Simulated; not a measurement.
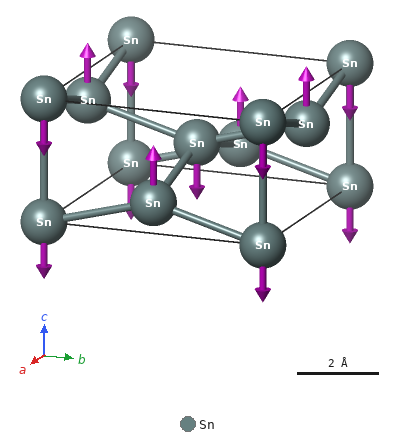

The lowest optical mode of crystalline Sn, space group I4₁/amd (No. 141), at the zone centre. The purple arrows give the relative displacements of the atoms. The picture is a ball-and-stick view of the conventional cell (2 times the calculation's cell), seen slightly off an axis. Lengths and directions refer to the drawn axes.

These are results of an electronic-structure code, DFT PBEsol, scalar-relativistic, plane waves, PAW, not measurements. Set-up: plane-wave cutoff 420 eV; k-point mesh 14 × 14 × 14; occupations fermi dirac; smearing width 0.15 eV; no spin polarisation.

The frequencies depend somewhat on the k-mesh and the smearing.

Is the structure stable against all modes at this point?

Yes: this softest mode has a real frequency, and so have all others here. That speaks for this wave vector alone: the rest of the zone wasn't checked in this run. This is the B₁g mode at 5.3 meV, the lowest optical level, Raman-active by symmetry. All motion is along c; atoms of one kind move against one another, with no net shift of their sublattice.

Time and hardware: the PBEsol phonon run behind this needed 90 s of wall time on one thread of Arm Neoverse V2, with a peak memory of 1.5 GiB. Launch command: `dft run input.yaml --threads 1 --pin off --max-ram 4096MiB --backend cpu --events-out ev --progress --plain --runs-dir out`. The host was shared, and the program was a development build.
